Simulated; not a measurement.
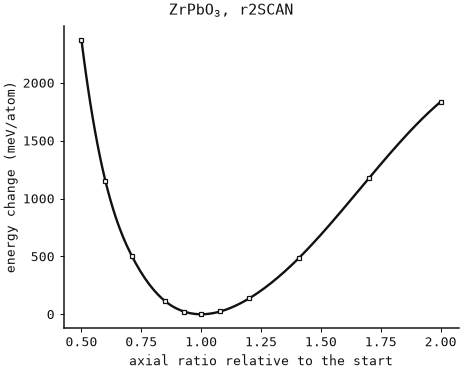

The plot gives the computed energy change against relative axial ratio for ZrPbO₃, space group Pm-3m (No. 221).

Structure:
```
CELL_PARAMETERS angstrom
4.20893 0.00000 0.00000
0.00000 4.20893 0.00000
0.00000 0.00000 4.20893
ATOMIC_POSITIONS crystal
Zr 0.00000 0.00000 0.00000
Pb 0.50000 0.50000 0.50000
O 0.50000 0.00000 0.00000
O 0.00000 0.00000 0.50000
O 0.00000 0.50000 0.00000
```

Computed with an electronic-structure code: deformation of a crystal at fixed volume, lengths along the axis scaled against those across it, fractional coordinates fixed, by plane-wave density functional theory with PAW datasets, free energies less that of the undisturbed cell, pressure positive in compression; scalar-relativistic. Level: r2SCAN, no spin polarisation.

- wave cutoff: 500 eV
- k mesh: 6×6×6
- occupations: Gaussian
- smearing width: 0.05 eV
- k shift: (0, 0, 0) (mesh steps)
- start: as given
- path: trigonal
- axis direction: (0.5774, 0.5774, 0.5774) (Cartesian unit vector)

From this curve and the settings, what does the calculation give for the pressure and gap on the k mesh at the same points?

The pressure goes from 15.1 GPa at relative axial ratio 0.50 to −2.2 GPa at 2.00, not monotonically, with a low of −5.7 GPa at 0.85, and changes sign near 0.59. The gap on the k mesh is closed at 4 of the 11 points and is largest, 2.733 eV, at 1.00.

```json
{"axial ratio relative to the start": "0.50", "pressure (GPa)": "15.1", "gap on the k mesh (eV)": "0.000"}
{"axial ratio relative to the start": "0.60", "pressure (GPa)": "-1.0", "gap on the k mesh (eV)": "0.000"}
{"axial ratio relative to the start": "0.71", "pressure (GPa)": "-5.4", "gap on the k mesh (eV)": "0.174"}
{"axial ratio relative to the start": "0.85", "pressure (GPa)": "-5.7", "gap on the k mesh (eV)": "1.957"}
{"axial ratio relative to the start": "0.93", "pressure (GPa)": "-5.6", "gap on the k mesh (eV)": "2.551"}
{"axial ratio relative to the start": "1.00", "pressure (GPa)": "-5.6", "gap on the k mesh (eV)": "2.733"}
{"axial ratio relative to the start": "1.08", "pressure (GPa)": "-5.6", "gap on the k mesh (eV)": "2.572"}
{"axial ratio relative to the start": "1.20", "pressure (GPa)": "-5.6", "gap on the k mesh (eV)": "1.952"}
{"axial ratio relative to the start": "1.41", "pressure (GPa)": "-5.3", "gap on the k mesh (eV)": "0.555"}
{"axial ratio relative to the start": "1.70", "pressure (GPa)": "-3.1", "gap on the k mesh (eV)": "0.000"}
{"axial ratio relative to the start": "2.00", "pressure (GPa)": "-2.2", "gap on the k mesh (eV)": "0.000"}
```

Note: gap closes along the scan on a mesh chosen for the insulator; no spin polarisation, a magnetic state may lie lower; reference crystal is not relaxed.

Time and hardware: 10 of the runs behind this (r2SCAN single point; inputs of 5 atoms) needed 4.1 to 5.9 s of wall time each (median 4.8 s), on one thread of Intel Xeon 6975P-C (Granite Rapids) or virtual AMD Turin (Zen 5). Launch command: `dft run input.yaml --threads 1 --pin off --max-ram 2560MiB --backend cpu --events-out ev --progress --plain --runs-dir out`. The hosts were shared, so the times are rough. The program was a development build.
